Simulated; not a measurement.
**A series of single points on Cu**

System: Cu (2 atoms in the cell).
Method: DFT PBEsol, scalar-relativistic, plane waves, PAW, no spin polarisation.

The 5 runs differ only in the geometry, by a shift of atoms along one path in a fixed cell. The shift s is measured from run 3: Cu2 moves along the Cartesian direction (0.72, 0.00, −0.69), and Cu1 with it in fixed proportion. The structure derives from a Materials Project entry.

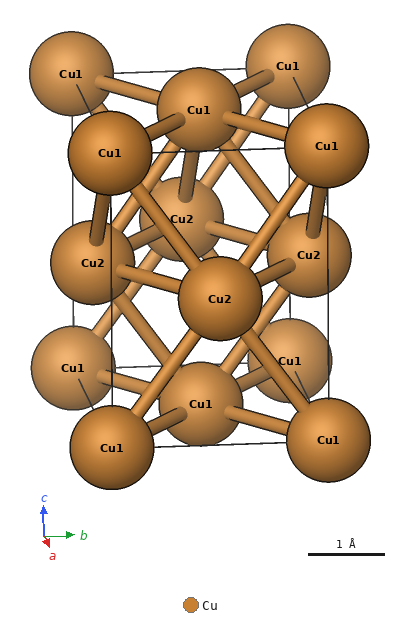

Figure 1. The structure of run 3 (ball-and-stick view of the cell 2 times as large as that of the calculation, set on its symmetry axes, seen at an oblique angle; atoms are numbered from 1 in the order of the input). An atom can appear more than once, as a periodic image.

### Input of run 3
```yaml
crystal:
  lattice:
    - [1.44279332, -1.44279332, -1.37608145]
    - [1.44279332, 1.44279332, -1.37608145]
    - [2.88558664, 0.0, 2.7521629]
  atoms:
    - { symbol: Cu, position: [-0.0125380637, -0.0125380637, -1.63542e-05] }
    - { symbol: Cu, position: [0.5125380637, 0.5125380637, 0.5000163542] }
basis:
  ecutwfc: 420
kpoints:
  mp_grid: { grid: [20, 20, 12] }
hamiltonian:
  xc: pbesol
scf:
  occupations: { method: gaussian, width: 0.15 }
output:
  forces: true
  stress: true
  eigenvalues: true
```

Command:
```bash
dft run input.yaml --threads 2 --pin off --max-ram 5120MiB --backend cpu --events-out ev --progress --plain --runs-dir out
```

Lattice vectors (Å) and fractional positions of run 3:
```
   1.442793   -1.442793   -1.376081
   1.442793    1.442793   -1.376081
   2.885587    0.000000    2.752163
Cu -0.012538 -0.012538 -0.000016
Cu  0.512538  0.512538  0.500016
```

Run 2 differs from it as follows:
```diff
-    - { symbol: Cu, position: [-0.0125380637, -0.0125380637, -1.63542e-05] }
-    - { symbol: Cu, position: [0.5125380637, 0.5125380637, 0.5000163542] }
+    - { symbol: Cu, position: [0.0501522547, 0.0501522547, 6.54169e-05] }
+    - { symbol: Cu, position: [0.4498477453, 0.4498477453, 0.4999345831] }
```

### Results, with one run withheld

| run | shift s of Cu2 (Å) | free energy per atom, from the lowest run given (meV) | pressure (GPa) | force along the path (eV/Å) |
| --- | --- | --- | --- | --- |
| 1 | −0.4500 | 106.01 | 4.08 | 1.796 |
| 2 | −0.2500 | ? | ? | ? |
| 3 | 0.0000 | 0.00 | −1.38 | −0.038 |
| 4 | 0.0500 | 1.60 | −1.21 | −0.095 |
| 5 | 0.2500 | 40.14 | 1.15 | −0.888 |

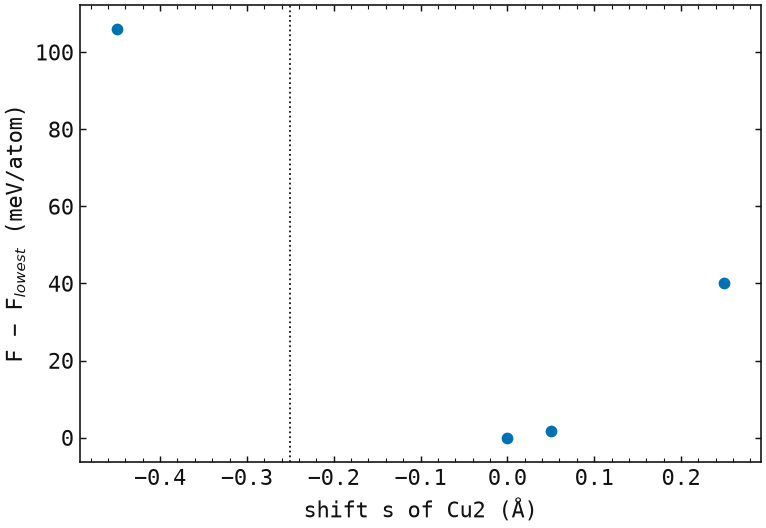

Figure 2. Free energy per atom of the runs given; the dotted line marks run 2.

Fit the runs given and predict run 2.

A quadratic polynomial in the coordinate, fitted to the 4 runs given, misses them by at most 0.42 meV per atom. With x = s + 0.0375, it reads F = −0.31167 − 23.086 x + 568.96 x² (meV per atom). At run 2 it gives 30.29 meV per atom, and the run itself gives 11.20. The slope of the fit gives a force −dF/ds of 0.530 eV/Å along the path (summed over the atoms that move), and the printed forces give 0.328 eV/Å. The fit has its minimum at s = −0.0172 Å. The fit misses that run by 19.09 meV per atom.

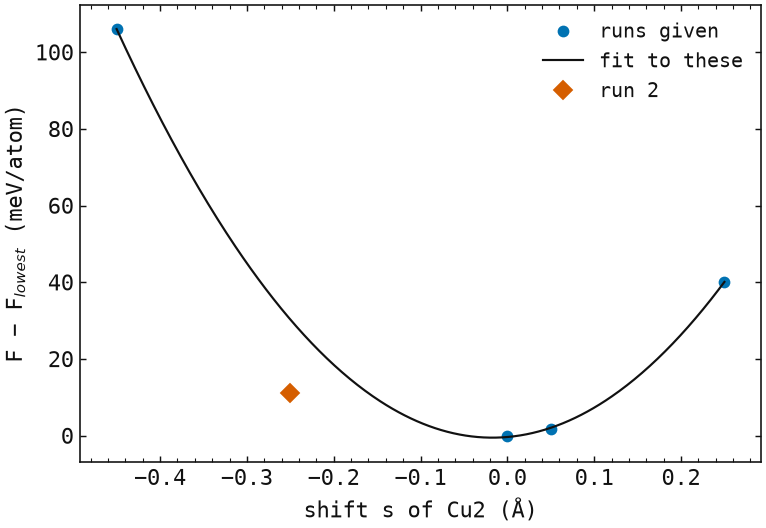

Figure 3. The fit and the withheld run.

### Output, shortened to warnings, some set-up lines, iterations and results (run 2)
```
Basis set: ecut = 420 eV, 449 PW (Γ), exchange–correlation on 36×36×54 points (8 copies of the dense FFT grid, shifted against one another)
Symmetry: 4 space group operations
k-points: 1272 of 4800
Initial density: superposition of atomic densities (neutral atoms: chi_scale 0, normalization atom), corrected by the library's trained network
[...]
SCF iter   1: F=—  HF=-13177.459902 eV  |F-HF|=—  |Δ(HF+E_count)|=         —  Δρ=2.16e-2  dr2=5.51e-2  ethr=1.77e-3  ⟨swp⟩=5.0  Hψ=107269  notcnv=0
SCF iter   2: F=—  HF=-13177.448214 eV  |F-HF|=—  |Δ(HF+E_count)|=   1.17e-2  Δρ=5.26e-3  dr2=3.64e-3  ethr=1.45e-4  ⟨swp⟩=2.4  Hψ=52261  notcnv=0  defer=20
SCF iter   3: F=—  HF=-13177.447482 eV  |F-HF|=—  |Δ(HF+E_count)|=   7.32e-4  Δρ=1.40e-3  dr2=2.54e-4  ethr=9.57e-6  ⟨swp⟩=1.1  Hψ=29185  notcnv=0  defer=20
SCF iter   4: F=—  HF=-13177.447391 eV  |F-HF|=—  |Δ(HF+E_count)|=   9.08e-5  Δρ=7.43e-5  dr2=9.34e-7  ethr=6.68e-7  ⟨swp⟩=2.3  Hψ=41532  notcnv=0  defer=20
SCF iter   5: F=—  HF=-13177.447390 eV  |F-HF|=—  |Δ(HF+E_count)|=   1.00e-6  Δρ=3.13e-5  dr2=2.92e-7  ethr=2.46e-9  ⟨swp⟩=2.0  Hψ=44442  notcnv=0  defer=20
SCF iter   6: F=-13177.447390 eV  HF=-13177.447390 eV  |F-HF|=3.79e-9  |Δ(HF+E_count)|=   2.41e-8  Δρ=4.78e-6  dr2=1.72e-9  ethr=2.63e-10  ⟨swp⟩=5.3  Hψ=126903  notcnv=0
SCF 1 converged in 6 iterations: F = -13177.447390 eV  dr2 = 1.72e-9
SCF converged after 6 iterations
Free energy (F): -13177.447390 eV
Harris-Foulkes:  -13177.447390 eV  (|F-HF|=3.79e-9)
Internal energy: -13177.440102 eV  (E = F + TS)
E sigma→0 (E₀):  -13177.443746 eV
Entropy (-TS):   -0.007288 eV (-3.644 meV/atom)
Fermi energy:    17.239058 eV
--- Per-component energies (eV) ---
  E_band       = -700.653311
  E_kinetic    = 601.138926
  E_local      = -7999.816050  (includes V_loc(G=0)·N_el)
  E_nonlocal   = 782.716687
  E_hartree    = 3522.313490
  E_xc         = -178.583883
  E_vxc        = -231.488112  (∫ρ·V_xc dr)
  E_paw        = -3252.132835  (= ΣΔE_a)
  E_vpaw       = -897.834064  (= ΣTr[D̂ρ^β])
  E_aug_tail   = 0.000546  (compensation charges beyond the density's cutoff)
  E_ewald      = -6653.489388
  E_core_change = 0.412404  (= ΣΔE_core)
  E_smearing   = -0.007288  (= −TS)
  E_closure    = -0.000000  (closes the sum)
  Σ components = -13177.447390   (vs F -13177.447390, Δ=0.00e0)
--- Forces (eV/Å), atoms counted from 1 ---
  atom   1  Cu    -0.08591151     0.00000000     0.14789795
  atom   2  Cu     0.08591151     0.00000000    -0.14789795
  max |Σ_I F_I| component: 0.00e0 eV/Å
--- Stress (GPa, compression-positive) ---
       -0.232329       0.000000      -0.649724
        0.000000      -3.367186       0.000000
       -0.649724       0.000000       2.283294
  P = ⅓ Tr σ = -0.4387 GPa (-4.387 kbar)
```

Time and hardware: 5 timed runs behind this (PBEsol single point; inputs of 2 atoms) took 15 to 19 s of wall time each (median 17 s), on 2 threads of Intel Xeon Platinum 8488C (Sapphire Rapids). The hosts were shared with other jobs. The program was a development build.
